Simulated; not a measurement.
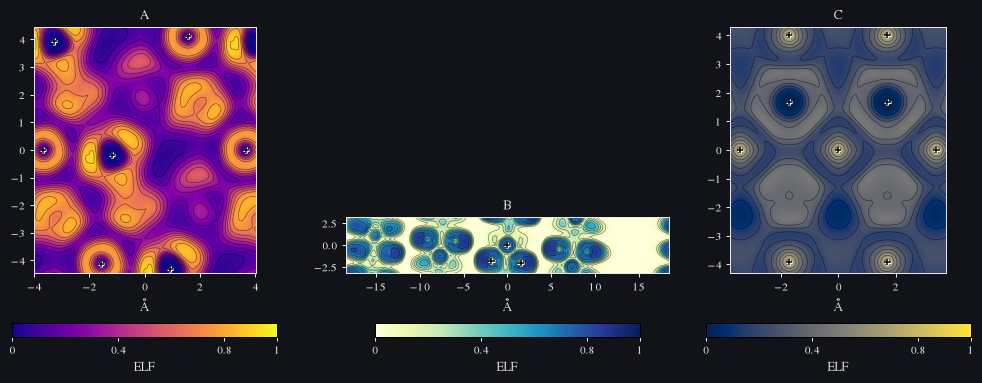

The ELF of 3 systems, each on a plane through atoms (crosses mark nuclei in the plane).

Level of theory: DFT PBE, scalar-relativistic, plane waves, PAW.

System 1: MoSe2, the (111) plane of the conventional cell. Space group P-3m1; a cell that goes back to a database of computed crystals (as listed there, or changed since), not necessarily the ambient phase; computed without spin polarisation.

```
CELL_PARAMETERS angstrom
3.32115 0.00000 0.00000
-1.66058 2.87620 0.00000
0.00000 0.00000 36.04450
ATOMIC_POSITIONS crystal
Mo 0.66667 0.33333 0.89520
Mo 0.66667 0.33333 0.31488
Mo 0.33333 0.66667 0.68512
Mo 0.33333 0.66667 0.10480
Se 0.33333 0.66667 0.94149
Se 0.33333 0.66667 0.36117
Se 0.66667 0.33333 0.73141
Se 0.66667 0.33333 0.15110
Se 0.33333 0.66667 0.84890
Se 0.33333 0.66667 0.26859
Se 0.66667 0.33333 0.63883
Se 0.66667 0.33333 0.05851
```

System 2: NbP2, the (110) plane of the conventional cell. Space group C2/m; a structure from a database of computed crystals, not necessarily the ambient phase; changed on purpose from its base cell (volume × 0.91, shape and atoms relaxed); computed pressure about 17 GPa in this cell.

```
CELL_PARAMETERS angstrom
8.69020 0.00000 0.03105
0.00000 3.15151 0.00000
-3.57708 0.00000 6.40865
ATOMIC_POSITIONS crystal
Nb 0.34045 0.50000 0.79987
Nb 0.84045 0.00000 0.79987
Nb 0.15955 0.00000 0.20013
Nb 0.65955 0.50000 0.20013
P 0.09711 0.50000 0.89423
P 0.59711 0.00000 0.89423
P 0.40289 0.00000 0.10577
P 0.90289 0.50000 0.10577
P 0.13301 0.00000 0.52493
P 0.63301 0.50000 0.52493
P 0.36699 0.50000 0.47507
P 0.86699 0.00000 0.47507
```

System 3: NiGe, the (101) plane of the conventional cell. Space group Pnma; computed pressure about 3 GPa in this cell; computed without spin polarisation.

```
Ni Ge
1.0
     5.38100    0.00000    0.00000
     0.00000    3.42800    0.00000
     0.00000    0.00000    5.81100
Ni Ge
4 4
Cartesian
  5.3463 2.5710 1.0973
  0.0347 0.8570 4.7137
  2.7252 0.8570 4.0028
  2.6558 2.5710 1.8082
  4.3672 2.5710 3.4059
  1.0138 0.8570 2.4051
  3.7043 0.8570 0.5004
  1.6767 2.5710 5.3106
```

> Match each panel to its system.

Panel A is system 2, NbP2: the plane holds Nb and P. Nb–P (2.50 Å): the ELF peaks at about 0.90 in the valence shell of P, 0.7 Å from its nucleus, and is about 0.50 at the midpoint. Panel B is system 1, MoSe2: the plane holds Mo and Se. Mo–Se (2.54 Å): the ELF is about 0.50 at the midpoint. Panel C is system 3, NiGe: the plane holds Ni and Ge. Ni–Ge (2.34 Å): the ELF is about 0.40 at the midpoint.

Wall-clock times: PBE fixed-volume relaxation (6 atoms), 4.9 min on one thread; PBE relaxation (2 runs, 8 to 12 atoms), 3.3 to 8.4 min each on 2 threads. They ran on Intel Xeon at 2.7 GHz. Launch command of the longest: `dft run input.yaml --threads 2 --pin off --max-ram 5120MiB --backend cpu --events-out ev --progress --plain --runs-dir out`. The times give a sense of scale, and aren't a controlled comparison. The hosts were shared, so the times are rough. The program was a development build.
